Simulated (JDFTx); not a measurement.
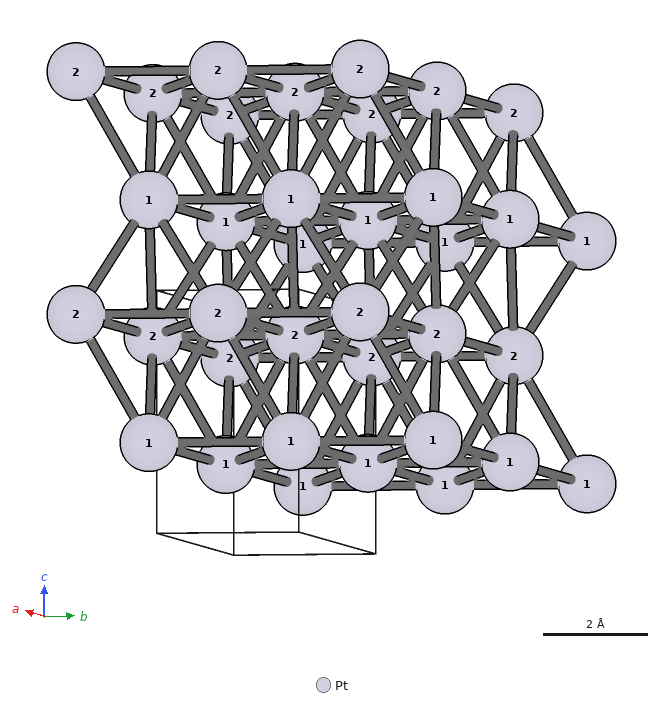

Fig. 1: The structure as given in the input (ball-and-stick view of the cell of the calculation, repeated 3 × 3 × 2, seen at an oblique angle; atoms are numbered from 1 in the order of the input). An atom can appear more than once, as a periodic image. Near neighbours in the periodic cell (some may lie outside the picture): Pt has 12 Pt at 2.76 to 2.88 Å.

**Geometry relaxation of Pt (part 1 of 2)**

System: Pt (P6₃/mmc, 2 atoms in the cell).
Method: Kohn-Sham DFT of a periodic cell, PBE, SG15-PBE-1.2, no spin polarisation (JDFTx 1.7.0 (patched build)).

The structure derives from a Materials Project entry.

Input:
```
lattice \
    5.2169019355    -2.6084509678     0.0000000000 \
    0.0000000000     4.5179696052     0.0000000000 \
    0.0000000000     0.0000000000     9.0558208125
coords-type Cartesian
ion Pt    -0.0000000003     3.0119797369     2.2639552031 1
ion Pt     2.6084509680     1.5059898682     6.7918656094 1

ion-species pseudo/Pt.upf
elec-cutoff 40 320
elec-ex-corr gga-PBE
kpoint-folding 6 6 3
elec-smearing Fermi 0.0018374661
elec-n-bands 25
electronic-SCF nIterations 100 energyDiffThreshold 1e-09
electronic-minimize nIterations 30 energyDiffThreshold 1e-7
forces-output-coords Cartesian
lattice-minimize nIterations 40 energyDiffThreshold 1e-6

dump-name run.$VAR
dump End Ecomponents EigStats BandEigs Kpoints Forces Stress ElecDensity KEdensity
```

Machine: 1 thread of Arm Neoverse V2, 24 GiB of memory available, shared host.

Run as:
```bash
jdftx -c 1 -i Pt.in -o Pt.out
```

Log:
```
*************** JDFTx 1.7.0 (patched build) ***************

Input parsed successfully to the following command list (including defaults):
[... the input with its defaults ...]

---------- Setting up symmetries ----------

Found 24 point-group symmetries of the bravais lattice
Found 24 space-group symmetries with basis
Applied RMS atom displacement 3.06979e-10 bohrs to make symmetries exact.

---------- Initializing the Grid ----------
R =
[       5.2169     -2.60845            0  ]
[            0      4.51797            0  ]
[            0            0      9.05582  ]
unit cell volume = 213.444
G =
[    1.20439   0.695355         -0  ]
[          0    1.39071          0  ]
[          0         -0   0.693828  ]
Minimum fftbox size, Smin = [  44  44  76  ]
Chosen fftbox size, S = [  48  48  80  ]

---------- Initializing tighter grid for wavefunction operations ----------
R =
[       5.2169     -2.60845            0  ]
[            0      4.51797            0  ]
[            0            0      9.05582  ]
unit cell volume = 213.444
G =
[    1.20439   0.695355         -0  ]
[          0    1.39071          0  ]
[          0         -0   0.693828  ]
Minimum fftbox size, Smin = [  32  32  52  ]
Chosen fftbox size, S = [  32  32  54  ]

---------- Exchange Correlation functional ----------
Initalized PBE GGA exchange.
Initalized PBE GGA correlation.

---------- Setting up pseudopotentials ----------
Width of ionic core gaussian charges (only for fluid interactions / plotting) set to 0

Reading pseudopotential file 'pseudo/Pt.upf':
  'Pt' pseudopotential, 'PBE' functional
  Generated using ONCVPSP code by D. R. Hamann
  18 valence electrons, 0 orbitals, 8 projectors, 602 radial grid points, with lMax = 3
  Core radius for overlap checks: 2.59 bohrs.

Initialized 1 species with 2 total atoms.

Folded 1 k-points by 6x6x3 to 108 k-points.

---------- Setting up k-points, bands, fillings ----------
Reduced to 14 k-points under symmetry.
Computing the number of bands and number of electrons
Calculating initial fillings.
nElectrons:  36.000000   nBands: 25   nStates: 14

----- Setting up reduced wavefunction bases (one per k-point) -----
average nbasis = 2578.157 , ideal nbasis = 2579.098

---------- Setting up ewald sum ----------
Optimum gaussian width for ewald sums = 2.124058 bohr.
Real space sum over 1521 unit cells with max indices [  6  6  4  ]
Reciprocal space sum over 2057 terms with max indices [  5  5  8  ]

---------- Allocating electronic variables ----------
Initializing wave functions:  (No orbitals for LCAO)  bandwidth-limited random numbers

--------- Lattice Minimization ---------

Setting the auxilliary hamiltonian equal to the subspace hamiltonian.

-------- Electronic minimization -----------
Will mix electronic density at each iteration.
	FillingsUpdate:  mu: +1.870708607  nElectrons: 36.000000
	FillingsUpdate:  mu: -0.028899142  nElectrons: 36.000000
SCF: Cycle:  0   F: -231.916731328120818   dF: -6.160e+01   |Residual|: 5.430e+00   |deigs|: 2.740e+00
	FillingsUpdate:  mu: -0.000000000  nElectrons: 36.000000
SCF: Cycle:  1   F: -230.957132164013956   dF: +9.596e-01   |Residual|: 3.850e+00   |deigs|: 1.028e+00
	FillingsUpdate:  mu: +1.467817621  nElectrons: 36.000000
SCF: Cycle:  2   F: -223.778986304004945   dF: +7.178e+00   |Residual|: 4.846e+00   |deigs|: 2.150e+00
	FillingsUpdate:  mu: +0.809070742  nElectrons: 36.000000
SCF: Cycle:  3   F: -242.206666692008753   dF: -1.843e+01   |Residual|: 6.661e-01   |deigs|: 1.012e+00
	FillingsUpdate:  mu: +0.771772118  nElectrons: 36.000000
SCF: Cycle:  4   F: -242.578283287795870   dF: -3.716e-01   |Residual|: 6.484e-01   |deigs|: 3.339e-02
	FillingsUpdate:  mu: +0.630560395  nElectrons: 36.000000
SCF: Cycle:  5   F: -241.690595136899475   dF: +8.877e-01   |Residual|: 8.679e-01   |deigs|: 1.790e-01
	FillingsUpdate:  mu: +0.726899956  nElectrons: 36.000000
SCF: Cycle:  6   F: -242.410616533181042   dF: -7.200e-01   |Residual|: 4.362e-01   |deigs|: 1.056e-01
	FillingsUpdate:  mu: +0.704242586  nElectrons: 36.000000
SCF: Cycle:  7   F: -242.276135730267242   dF: +1.345e-01   |Residual|: 5.798e-01   |deigs|: 2.815e-02
	FillingsUpdate:  mu: +0.766629175  nElectrons: 36.000000
SCF: Cycle:  8   F: -242.562536276962902   dF: -2.864e-01   |Residual|: 2.448e-01   |deigs|: 7.342e-02
	FillingsUpdate:  mu: +0.797925152  nElectrons: 36.000000
SCF: Cycle:  9   F: -242.619093483511108   dF: -5.656e-02   |Residual|: 5.351e-02   |deigs|: 3.772e-02
	FillingsUpdate:  mu: +0.802895997  nElectrons: 36.000000
SCF: Cycle: 10   F: -242.621443285351916   dF: -2.350e-03   |Residual|: 1.144e-02   |deigs|: 7.425e-03
	FillingsUpdate:  mu: +0.803910887  nElectrons: 36.000000
SCF: Cycle: 11   F: -242.621482125838071   dF: -3.884e-05   |Residual|: 3.023e-03   |deigs|: 8.094e-04
	FillingsUpdate:  mu: +0.803894621  nElectrons: 36.000000
SCF: Cycle: 12   F: -242.621482609471144   dF: -4.836e-07   |Residual|: 3.186e-03   |deigs|: 1.063e-04
	FillingsUpdate:  mu: +0.805032609  nElectrons: 36.000000
SCF: Cycle: 13   F: -242.621457293300665   dF: +2.532e-05   |Residual|: 5.881e-03   |deigs|: 1.375e-03
	FillingsUpdate:  mu: +0.804418056  nElectrons: 36.000000
SCF: Cycle: 14   F: -242.621483534709000   dF: -2.624e-05   |Residual|: 1.993e-03   |deigs|: 8.028e-04
	FillingsUpdate:  mu: +0.804302927  nElectrons: 36.000000
SCF: Cycle: 15   F: -242.621485429671964   dF: -1.895e-06   |Residual|: 1.503e-03   |deigs|: 1.443e-04
	FillingsUpdate:  mu: +0.804347672  nElectrons: 36.000000
SCF: Cycle: 16   F: -242.621485237898270   dF: +1.918e-07   |Residual|: 1.543e-03   |deigs|: 5.232e-05
	FillingsUpdate:  mu: +0.804176500  nElectrons: 36.000000
SCF: Cycle: 17   F: -242.621486124148703   dF: -8.863e-07   |Residual|: 4.833e-04   |deigs|: 2.573e-04
	FillingsUpdate:  mu: +0.804221095  nElectrons: 36.000000
SCF: Cycle: 18   F: -242.621486232175101   dF: -1.080e-07   |Residual|: 2.881e-04   |deigs|: 6.405e-05
	FillingsUpdate:  mu: +0.804158221  nElectrons: 36.000000
SCF: Cycle: 19   F: -242.621485923577211   dF: +3.086e-07   |Residual|: 8.234e-04   |deigs|: 1.137e-04
	FillingsUpdate:  mu: +0.804182476  nElectrons: 36.000000
SCF: Cycle: 20   F: -242.621486107414398   dF: -1.838e-07   |Residual|: 5.186e-04   |deigs|: 5.090e-05
	FillingsUpdate:  mu: +0.804190626  nElectrons: 36.000000
SCF: Cycle: 21   F: -242.621486131490968   dF: -2.408e-08   |Residual|: 5.364e-04   |deigs|: 1.946e-05
	FillingsUpdate:  mu: +0.804201275  nElectrons: 36.000000
SCF: Cycle: 22   F: -242.621486174797980   dF: -4.331e-08   |Residual|: 4.643e-04   |deigs|: 2.527e-05
	FillingsUpdate:  mu: +0.804207604  nElectrons: 36.000000
SCF: Cycle: 23   F: -242.621486220946679   dF: -4.615e-08   |Residual|: 1.662e-04   |deigs|: 3.199e-05
	FillingsUpdate:  mu: +0.804222529  nElectrons: 36.000000
SCF: Cycle: 24   F: -242.621486237206170   dF: -1.626e-08   |Residual|: 3.819e-05   |deigs|: 3.610e-05
	FillingsUpdate:  mu: +0.804224028  nElectrons: 36.000000
SCF: Cycle: 25   F: -242.621486238196610   dF: -9.904e-10   |Residual|: 4.322e-06   |deigs|: 3.786e-05
	FillingsUpdate:  mu: +0.804224000  nElectrons: 36.000000
SCF: Cycle: 26   F: -242.621486238334626   dF: -1.380e-10   |Residual|: 3.571e-06   |deigs|: 5.601e-05
SCF: Converged (|Delta E|<1.000000e-09 for 2 iters).

Setting wave functions to eigenvectors of Hamiltonian
# Lattice vectors:
R =
[       5.2169     -2.60845            0  ]
[            0      4.51797            0  ]
[            0            0      9.05582  ]
unit cell volume = 213.444

# Strain tensor in Cartesian coordinates:
[            0            0            0  ]
[            0            0            0  ]
[            0            0            0  ]

# Stress tensor in Cartesian coordinates [Eh/a0^3]:
[  1.12305e-05            0            0  ]
[            0  1.12305e-05            0  ]
[            0            0  8.99528e-05  ]

# Ionic positions in cartesian coordinates:
ion Pt  -0.000000000033334   3.011979736750000   2.263955203125001 1
ion Pt   2.608450967733333   1.505989868350000   6.791865609375000 1

# Forces in Cartesian coordinates:
force Pt   0.000000000000000   0.000000000000000   0.000000000000000 1
force Pt   0.000000000000000   0.000000000000000   0.000000000000000 1

# Energy components:
   Eewald =     -197.1744743492509429
       EH =       41.4002800552470376
     Eloc =     -159.5449756916141837
      Enl =       21.7609259765532883
      Exc =      -23.2116055191566026
       KE =       74.1491090024948107
-------------------------------------
     Etot =     -242.6207405257266032
       TS =        0.0007457126080204
-------------------------------------
        F =     -242.6214862383346258

LatticeMinimize: Iter:   0  F: -242.621486238334626  |grad|_K:  3.262e-03

-------- Electronic minimization -----------
Will mix electronic density at each iteration.
	FillingsUpdate:  mu: +0.804224000  nElectrons: 36.000000
	FillingsUpdate:  mu: +0.805572647  nElectrons: 36.000000
SCF: Cycle:  0   F: -242.621479934832365   dF: -1.302e-05   |Residual|: 4.563e-03   |deigs|: 1.121e-04
	FillingsUpdate:  mu: +0.804998678  nElectrons: 36.000000
SCF: Cycle:  1   F: -242.621495465672155   dF: -1.553e-05   |Residual|: 1.346e-03   |deigs|: 7.461e-04
	FillingsUpdate:  mu: +0.804926067  nElectrons: 36.000000
SCF: Cycle:  2   F: -242.621496349165284   dF: -8.835e-07   |Residual|: 3.319e-04   |deigs|: 1.483e-04
	FillingsUpdate:  mu: +0.804966540  nElectrons: 36.000000
SCF: Cycle:  3   F: -242.621496416997104   dF: -6.783e-08   |Residual|: 7.742e-05   |deigs|: 4.238e-05
	FillingsUpdate:  mu: +0.804971726  nElectrons: 36.000000
SCF: Cycle:  4   F: -242.621496425362949   dF: -8.366e-09   |Residual|: 3.011e-05   |deigs|: 1.984e-05
	FillingsUpdate:  mu: +0.804972680  nElectrons: 36.000000
SCF: Cycle:  5   F: -242.621496426769426   dF: -1.406e-09   |Residual|: 5.862e-06   |deigs|: 1.916e-05
	FillingsUpdate:  mu: +0.804972933  nElectrons: 36.000000
SCF: Cycle:  6   F: -242.621496427077005   dF: -3.076e-10   |Residual|: 4.621e-06   |deigs|: 2.109e-05
	FillingsUpdate:  mu: +0.804974210  nElectrons: 36.000000
SCF: Cycle:  7   F: -242.621496427148458   dF: -7.145e-11   |Residual|: 4.456e-06   |deigs|: 2.779e-05
SCF: Converged (|Delta E|<1.000000e-09 for 2 iters).

Setting wave functions to eigenvectors of Hamiltonian
LatticeMinimize: 	Wolfe criterion not satisfied: alpha: 1  (E-E0)/|gdotd0|: -0.957305  gdotd/gdotd0: 0.909581 (taking cubic step)

-------- Electronic minimization -----------
Will mix electronic density at each iteration.
	FillingsUpdate:  mu: +0.804974210  nElectrons: 36.000000
	FillingsUpdate:  mu: +0.807673009  nElectrons: 36.000000
SCF: Cycle:  0   F: -242.621449078825719   dF: -5.332e-05   |Residual|: 9.130e-03   |deigs|: 1.055e-04
	FillingsUpdate:  mu: +0.806526406  nElectrons: 36.000000
SCF: Cycle:  1   F: -242.621510045485905   dF: -6.097e-05   |Residual|: 2.698e-03   |deigs|: 1.487e-03
	FillingsUpdate:  mu: +0.806384626  nElectrons: 36.000000
SCF: Cycle:  2   F: -242.621513551822005   dF: -3.506e-06   |Residual|: 6.399e-04   |deigs|: 2.826e-04
	FillingsUpdate:  mu: +0.806459477  nElectrons: 36.000000
SCF: Cycle:  3   F: -242.621513818271808   dF: -2.664e-07   |Residual|: 1.613e-04   |deigs|: 6.685e-05
	FillingsUpdate:  mu: +0.806471555  nElectrons: 36.000000
SCF: Cycle:  4   F: -242.621513853759780   dF: -3.549e-08   |Residual|: 6.359e-05   |deigs|: 1.585e-05
	FillingsUpdate:  mu: +0.806475073  nElectrons: 36.000000
SCF: Cycle:  5   F: -242.621513859869680   dF: -6.110e-09   |Residual|: 1.389e-05   |deigs|: 1.526e-05
	FillingsUpdate:  mu: +0.806474992  nElectrons: 36.000000
SCF: Cycle:  6   F: -242.621513861202743   dF: -1.333e-09   |Residual|: 9.786e-06   |deigs|: 1.372e-05
	FillingsUpdate:  mu: +0.806476940  nElectrons: 36.000000
SCF: Cycle:  7   F: -242.621513861527603   dF: -3.249e-10   |Residual|: 7.414e-06   |deigs|: 1.737e-05
	FillingsUpdate:  mu: +0.806476041  nElectrons: 36.000000
SCF: Cycle:  8   F: -242.621513861655643   dF: -1.280e-10   |Residual|: 2.875e-06   |deigs|: 1.607e-05
SCF: Converged (|Delta E|<1.000000e-09 for 2 iters).

Setting wave functions to eigenvectors of Hamiltonian
# Lattice vectors:
R =
[      5.21585     -2.60793            0  ]
[  1.16238e-14      4.51706            0  ]
[            0            0      9.04122  ]
unit cell volume = 213.014

# Strain tensor in Cartesian coordinates:
[  -0.00020134            0            0  ]
[            0  -0.00020134            0  ]
[            0            0  -0.00161216  ]

# Stress tensor in Cartesian coordinates [Eh/a0^3]:
[  1.96346e-07            0            0  ]
[            0  1.96346e-07            0  ]
[            0            0  6.75418e-05  ]

# Ionic positions in cartesian coordinates:
ion Pt  -0.000000000033320   3.011373304262443   2.260305343919237 1
ion Pt   2.607925781793428   1.505686652106232   6.780916031757709 1

# Forces in Cartesian coordinates:
force Pt  -0.000000000000000  -0.000000000000000   0.000000000000000 1
force Pt   0.000000000000000   0.000000000000000   0.000000000000000 1

# Energy components:
   Eewald =     -197.3121469270728028
       EH =       41.3307886163607776
     Eloc =     -159.3409843387206593
      Enl =       21.7618822268703731
      Exc =      -23.2135279754414938
       KE =       74.1532219231301610
-------------------------------------
     Etot =     -242.6207664748736192
       TS =        0.0007473867820355
-------------------------------------
        F =     -242.6215138616556430

LatticeMinimize: Iter:   1  F: -242.621513861655643  |grad|_K:  2.407e-03  alpha:  3.000e+00  linmin: -9.855e-01
```
